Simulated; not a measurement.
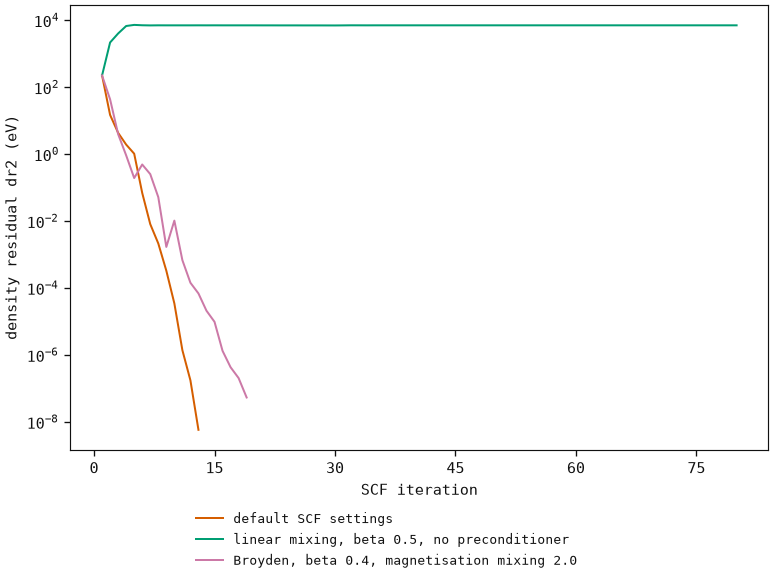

Convergence of one system under several settings.
- system: SiNi2O4 (Fd-3m, 14 atoms in the cell)
- method: DFT, PBE+U, PAW, plane waves, scalar-relativistic; cutoff 420 eV, 3×3×3 k-mesh, Fermi–Dirac smearing of 0.02 eV, collinear spins, U = 5.4 eV on Ni d

Q: Which runs converged, and in how many iterations?

A: “default SCF settings” converged in 13 iterations. “Broyden, beta 0.4, magnetisation mixing 2.0” converged in 19 iterations. “linear mixing, beta 0.5, no preconditioner” stopped unconverged after 80 (a two-step oscillation of the energy, not drawn).

Q: Which setting needs the fewest iterations here?

A: “default SCF settings”, with 13 against 19 for the next.

The converged runs agree in energy within 1 meV per atom.

Timing: 3 timed runs behind this (inputs of 14 atoms; 1 unconverged or failed) lasted 6.2 s to 2.8 min of wall time each, on 2 threads of Arm Neoverse V1. The hosts were shared, so the times are rough. The program was a development build.
